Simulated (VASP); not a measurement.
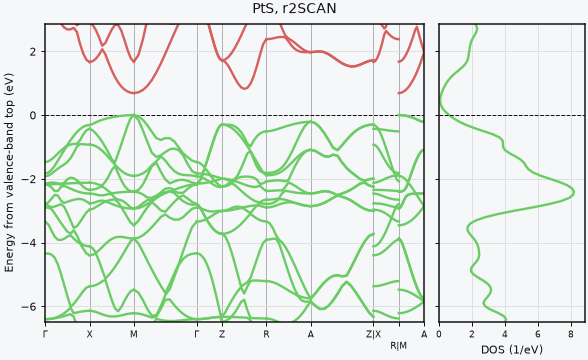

Band structure and density of states. Energies are counted from the top of the valence band. The DOS curve is built from the levels of the k mesh with Gaussians 0.55 eV wide, which also blur the band edges; ripples of that width can come from the mesh.

This input was run:

INCAR:
```
ALGO = Normal
EDIFF = 1E-6
ENCUT = 520
ISIF = 2
ISMEAR = 0
LASPH = T
LCHARG = F
LMAXMIX = 4
LMIXTAU = T
LREAL = F
LWAVE = F
METAGGA = R2SCAN
NELM = 60
PREC = Accurate
SIGMA = 0.02
```

KPOINTS:
```
k-points
0
Gamma
  8 8 6
```

POSCAR:
```
PtS
1.0
    3.4944617300      0.0000000000      0.0000000000
    0.0000000000      3.4944617300      0.0000000000
    0.0000000000      0.0000000000      6.1162938900
Pt S
2 2
Direct
    0.0000000000      0.5000000000      0.0000000000
    0.5000000000      0.0000000000      0.5000000000
    0.0000000000      0.0000000000      0.2500000000
    0.0000000000      0.0000000000      0.7500000000
```

KPOINTS_OPT:
```
path GXMGZRAZ,XR,MA
15
line-mode
reciprocal
 0.0000000000  0.0000000000  0.0000000000  G
 0.0000000000  0.5000000000  0.0000000000  X

 0.0000000000  0.5000000000  0.0000000000  X
 0.5000000000  0.5000000000  0.0000000000  M

 0.5000000000  0.5000000000  0.0000000000  M
 0.0000000000  0.0000000000  0.0000000000  G

 0.0000000000  0.0000000000  0.0000000000  G
 0.0000000000  0.0000000000  0.5000000000  Z

 0.0000000000  0.0000000000  0.5000000000  Z
 0.0000000000  0.5000000000  0.5000000000  R

 0.0000000000  0.5000000000  0.5000000000  R
 0.5000000000  0.5000000000  0.5000000000  A

 0.5000000000  0.5000000000  0.5000000000  A
 0.0000000000  0.0000000000  0.5000000000  Z

 0.0000000000  0.5000000000  0.0000000000  X
 0.0000000000  0.5000000000  0.5000000000  R

 0.5000000000  0.5000000000  0.0000000000  M
 0.5000000000  0.5000000000  0.5000000000  A
```

System: PtS, space group P4_2/mmc, 4 atoms in the cell.

Method: r2SCAN, VASP PAW PBE potentials, release 64 (Pt, S), no spin polarisation, no spin-orbit coupling, 8×8×6 k mesh, 520 eV cutoff, Gaussian smearing of 0.02 eV (VASP 6.6.1).

**What does the band structure say about the gap?**

The material is gapped. The gap along this path is 0.69 eV and direct: both edges lie at M.

**How many bands meet at the valence-band top?**

Two bands meet at the valence-band top at M: it is doubly degenerate (spin aside).

The PAW data sets were made with another functional. Spin-orbit coupling is left out, which matters for Pt. LDA, GGA and most meta-GGA functionals understate gaps. The cell comes from a database of computed structures, and whether it is the stable form of this composition wasn't checked.

Run time: the r2SCAN band structure behind this (4 atoms in its input) took 4.6 min on one MPI rank of Intel Xeon 6975P-C (Granite Rapids). Command: `mpirun -np 1 vasp_std > vasp.out`. The host was shared with other jobs, which can slow a run.
